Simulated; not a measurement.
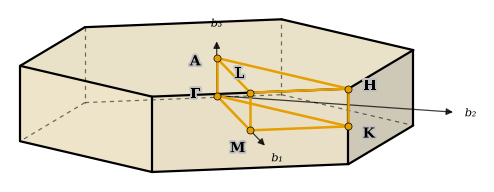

For WSe2, the end point of a relaxation with DFT PBE+D3(BJ), scalar-relativistic, plane waves, PAW: the figure shows the first Brillouin zone with its special points and a band path. All values are computed from the atomic coordinates in the standard setting (tolerance 0.002 Å).

Labels and path follow the convention of Hinuma et al. (2017), as computed by seekpath; the arrows show the directions of the reciprocal primitive vectors b₁, b₂, b₃.

**Which Bravais lattice has this zone?**

A primitive hexagonal lattice (hP; extended symbol hP2). The zone is a hexagonal prism in its combinatorial type: 8 faces (6 with 4 edges, 2 with 6 edges), 18 edges, 12 vertices.

**In which order does the conventional band path visit the special points?**

Γ–M–K–Γ–A–L–H–A | L–M | H–K

Run time: a run of the PBE+D3(BJ) cell relaxation behind this (6 atoms in its input) needed 8.3 min of wall time on one thread of Arm Neoverse V2. The host was shared, so the time is rough. The program was a development build.
